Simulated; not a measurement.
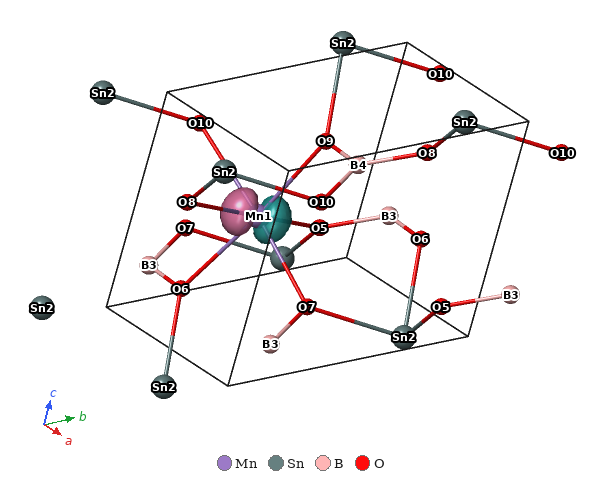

MnSnB$_{2}$O$_{6}$: one atom of the 10-atom cell (and its periodic copies) was moved a little. Density after less density before, teal at +1.5 and pink at −1.5 e/Å³, seen at an oblique angle; cell a = 4.78 Å, b = 4.78 Å, c = 5.82 Å, α = 65.76°, β = 65.76°, γ = 60.00°. The lobes lie largely inside the PAW sphere, where the density is a smoothed one.

Space group R-3; spin-polarised. Net moment 5.0 μB in the 10-atom cell of the calculation; other magnetic orders weren't tried.

All numbers below come from an electronic-structure code, DFT r2SCAN, scalar-relativistic, plane waves, PAW.

Which atom moved, and which way?

Answer. Mn1 moved towards the teal lobe, to the right in the picture. In the run the shift was 0.10 Å roughly along [0 2 −1] in the axes of the cell drawn.

What restoring force does the calculation give for this move?

Answer. The force on it changes by 0.62 eV/Å along the move, against it: a stiffness of about 6.2 eV/Å² for this sublattice shift.

Run times: 8 min (moved atom) and 3.5 min (base cell), on 2 threads of Intel(R) Xeon(R) Processor @ 2.50GHz (Skylake/Cascade Lake), with other jobs on the host.
